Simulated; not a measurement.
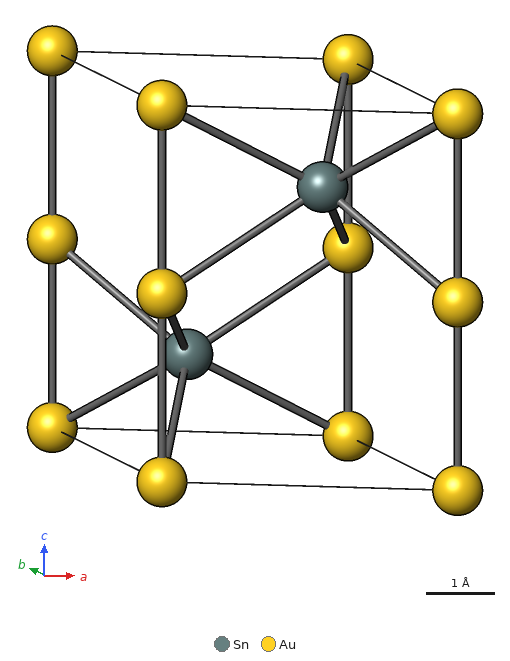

Normal modes of solid SnAu, at the zone centre. A ball-and-stick model of the cell of the calculation, seen slightly off an axis.

Level of theory: DFT PBE, scalar-relativistic, plane waves, PAW.

Input
```yaml
crystal:
  lattice:
    - [4.41424393, 0.0, 0.0]
    - [-2.207121965, 3.8228473819, 0.0]
    - [0.0, 0.0, 5.6683323691]
  atoms:
    - { symbol: Sn, position: [0.3333333333, 0.6666666667, 0.25] }
    - { symbol: Sn, position: [0.6666666667, 0.3333333333, 0.75] }
    - { symbol: Au, position: [0.0, 0.0, 0.0] }
    - { symbol: Au, position: [0.0, 0.0, 0.5] }
basis:
  ecutwfc: 420
kpoints:
  mp_grid: { grid: [12, 12, 8] }
hamiltonian:
  xc: pbe
scf:
  occupations: { method: fermi_dirac, width: 0.15 }
output:
  eigenvalues: true
phonons:
  method: dfpt
  eigenvectors: true
```

Command:
```bash
dft run input.yaml --threads 2 --pin off --max-ram 7168MiB --backend cpu --events-out ev --progress --plain --runs-dir out
```

The frequencies depend somewhat on the k-mesh and the smearing.

**List the optical modes.**

The calculation's cell holds 4 atoms, so there are 9 optical modes, in 6 levels. The optical modes span E₂u + A₂u + B₁g + E₂g + E₁u + B₂u. No level is unstable.

| level | symmetry | frequency (cm⁻¹) | activity |
| --- | --- | --- | --- |
| 1 | E₂u | 48 | silent |
| 2 | A₂u | 80 | infrared-active |
| 3 | B₁g | 94 | silent |
| 4 | E₂g | 97 | Raman-active |
| 5 | E₁u | 121 | infrared-active |
| 6 | B₂u | 144 | silent |

In this calculation the crystal has no gap, so free carriers would screen its infrared response.

The displacement patterns (one member of each degenerate set):

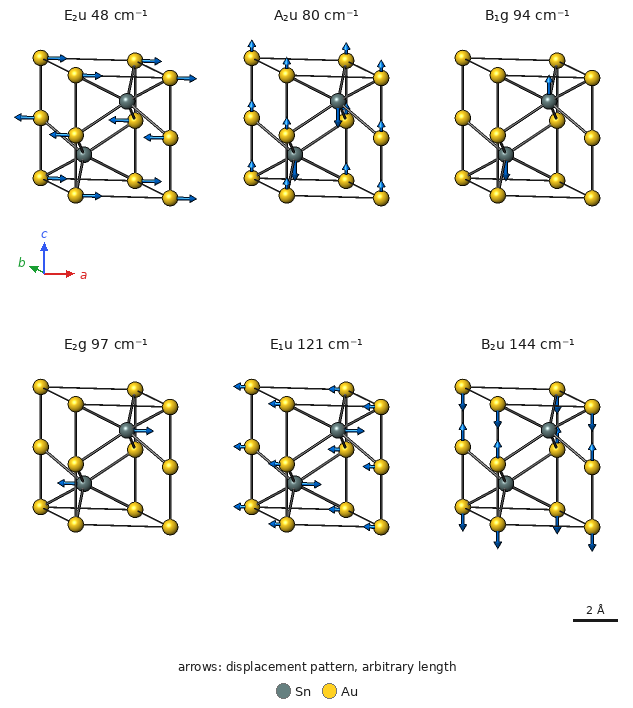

The PBE phonon run behind this took 5.2 min (wall time) on 2 threads of Arm Neoverse V2, with a peak memory of 3.5 GiB. The host was shared, so the time is rough. The program was a development build.
